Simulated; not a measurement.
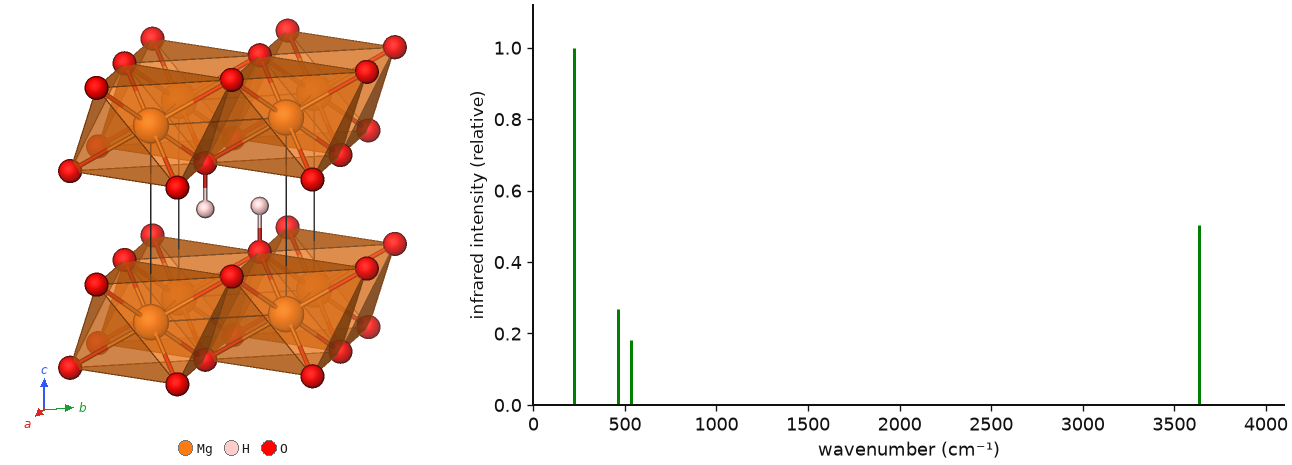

Method: infrared-active and silent optical phonons at the zone centre of an insulator with atoms at rest in the given cell, intensity summed over the level, zero macroscopic field, imaginary frequencies are negative; PAW. Level: LDA, no spin polarisation.

wave cutoff 420 eV; k mesh 9×9×6; occupations fixed; pressure 15 GPa.

The given structure:
```
CELL_PARAMETERS angstrom
2.97866 0.00000 0.00000
-1.48933 2.57960 0.00000
0.00000 0.00000 4.17250
ATOMIC_POSITIONS crystal
Mg 0.00000 0.00000 0.00000
H 0.33333 0.66667 0.48024
H 0.66667 0.33333 0.51976
O 0.33333 0.66667 0.24622
O 0.66667 0.33333 0.75378
```

**Figure.** Infrared spectrum of the zone-centre phonons for MgH₂O₂, space group P-3m1 (No. 164). The spectrum is scaled to its strongest line. These are zero-field (TO) frequencies; inactive modes don't show. The conventional cell is drawn beside the plot.

The strongest infrared line is at 223.8 cm⁻¹, followed by 3635.4 (50 % of it), 464.4 (27 % of it) and 535.6 (18 % of it).

Limits of the calculation: odd k mesh can miss points on the zone edge.

The LDA phonon run behind this took 1.7 min (wall time) on one thread of Arm Neoverse N1. Launch command: `dft run input.yaml --threads 1 --pin off --max-ram 1228MiB --backend cpu --events-out ev --progress --plain --runs-dir out`. The host was shared, and the program was a development build.
